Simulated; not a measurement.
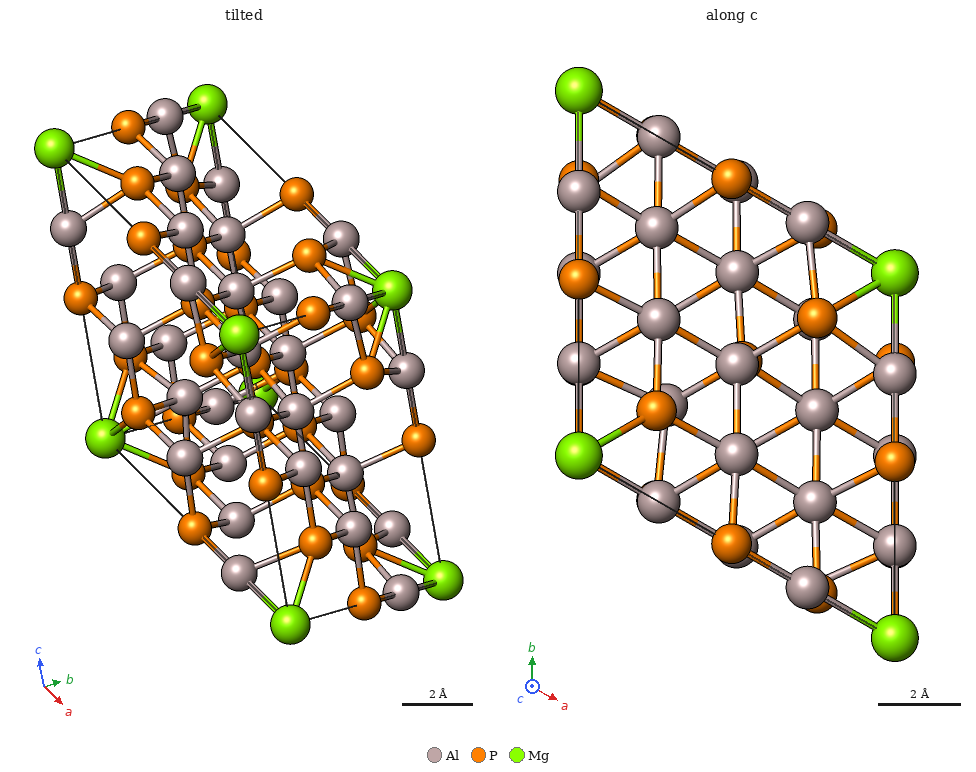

Shown here is a ball-and-stick view of the crystal, taken slightly off an axis and along the c axis. The parallelepiped is the simulation cell.

What can be read from this drawing?

The structure is one of MgAl16P16. The cell holds 33 atoms (1 Mg, 16 Al, 16 P), Z = 1. Around each Mg lie six P and four Al (about 2.7 Å to P, 2.6 Å to Al). The bonds build a three-dimensional framework.

Starting structure: a structure listed in the Materials Project, repeated into a supercell with a point defect put in. The cell was then strained or its atoms displaced on purpose. The atoms were relaxed in a fixed cell with the program, DFT PBEsol, scalar-relativistic, plane waves, PAW.

Cost: the PBEsol relaxation behind this (33 atoms in its input) needed 46 s on 4 threads of Arm Neoverse V2, with a peak memory of 1.5 GiB. The host was shared with other jobs. The program was a development build.
